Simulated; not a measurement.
**Ti3Al: density, localisation and related maps**

```
Ti Al
1.0
    -1.46487    2.53723    0.00000
     0.00000    0.00000   -9.23153
    -1.46487   -2.53723    0.00000
Ti Al
3 1
Cartesian
  -1.6902 0.5077 0.0000
  -1.3937 -0.7390 -2.3036
  -1.3937 -0.7390 -6.9279
  -1.3176 1.0667 -4.6158
```

Space group Pm; a point of a scan over the structure, not its minimum; a structure from a database of computed crystals, not necessarily the ambient phase; not relaxed (largest force 0.6 eV/Å); computed without spin polarisation; PAW files of the earlier set (soft_1).

All numbers below come from DFT PBE, scalar-relativistic, plane waves, PAW.

The density is the valence pseudo-density of a PAW calculation; it isn't the true density close to the nuclei.

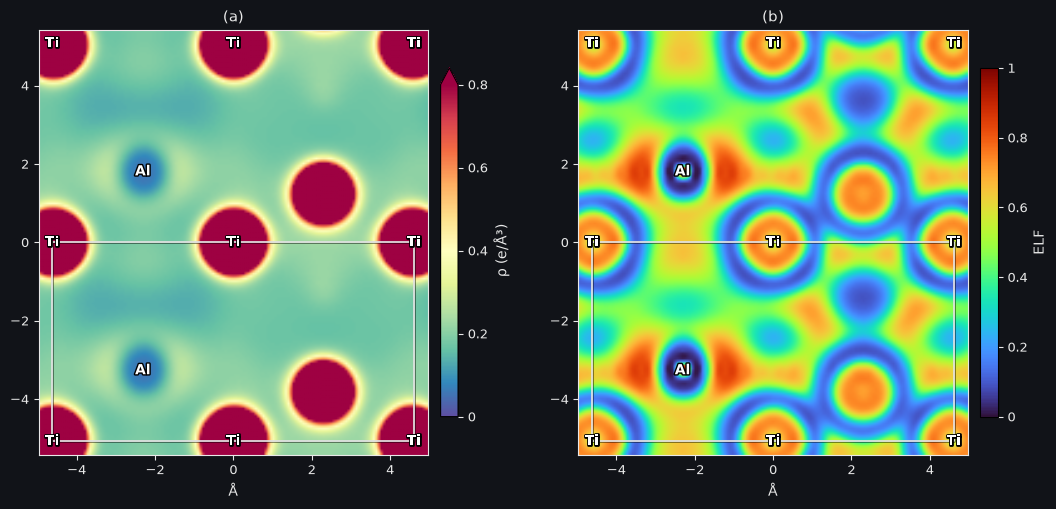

Figure 1. (a) valence electron density; (b) electron localisation function on the (101) plane of the conventional cell.

Question: Read the bonding off the picture.

Answer:
- The section cuts through Ti and Al sites.
- Atoms just off the plane (Ti, 0.3 Å away) can leave unmarked features too.
- Ti–Al (2.93 Å): ρ is about 0.19 e/Å³ halfway; the ELF is about 0.40 at the midpoint.
- Between the atoms the lowest density in this plane is 0.13 e/Å³.
- The ELF has a maximum of about 0.70 in the space between the atoms, 1.8 Å from four Ti atoms, on no atom or two-centre bond.
- The features right at Ti lie inside the PAW spheres, where the map follows smoothed inner orbitals and isn't to be read closely.

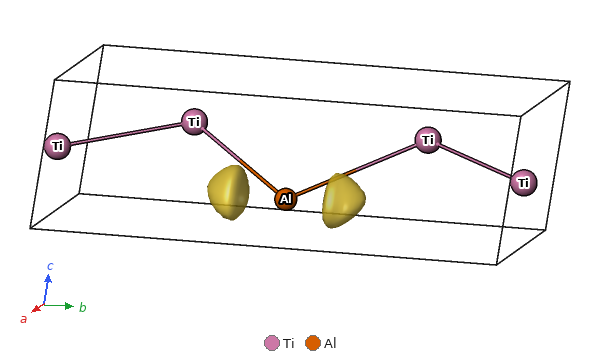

Figure 2. Isosurface of the ELF at 0.75 (yellow), seen slightly off an axis. Only the valence region is drawn (cores and ρ < 0.01 e/Å³ removed). Sticks mark near contacts.

Question: What do the ELF domains correspond to?

Answer: The surface consists of two pockets between the atoms, centred on no nucleus (multi-centre or interstitial), counted in one cell of 4 atoms. Any copies at cell faces, edges or corners count once.


Ti–Ti (2.64 Å): the ELF is about 0.10 at the midpoint; no shared electron pair shows on this line. Ti–Al (2.79 Å): the ELF is about 0.40 at the midpoint.

Question: Does the calculation give a band gap?

Answer: It has no gap at the Fermi level at this level of theory.

Time and hardware: the PBE single point behind this (4 atoms in its input) took 1.7 min of wall time on 2 threads of Arm Neoverse N1, with a peak memory of 0.97 GiB. Command: `dft run input.yaml --threads 2 --pin off --max-ram 4096MiB --backend cpu --events-out ev --progress --plain --runs-dir out`. The host was shared with other jobs. The program was a development build.
